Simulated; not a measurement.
Scan of the density cutoff.
C (Cmme, 4 atoms in the cell); DFT PBE, scalar-relativistic, plane waves, PAW; cutoff 420 eV, 18×18×6 k-mesh, Gaussian smearing of 0.1 eV.
ΔE is the free energy less its value at the largest setting, 3780 eV.
Dashed lines or grey bands mark the tolerance: 1 meV/atom.
Values: 840 eV, 1260 eV, 1680 eV and 3780 eV.

> How do the results converge (to 1 meV/atom)?

The free energy is within 1 meV/atom of the largest setting's value from 1260 eV on. It is off by −1.9 meV/atom at 840 eV.

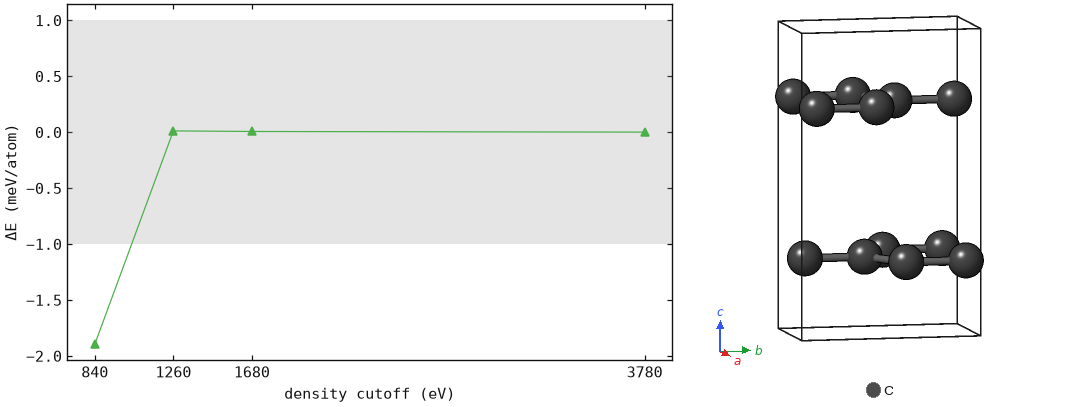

Beside the plot: the structure in its conventional cell.

Cost: 4 timed runs behind this (PBE single point; inputs of 4 atoms) took 8.9 to 14 s of wall time each, on one thread of Arm Neoverse V1. The hosts were shared, and the program was a development build.
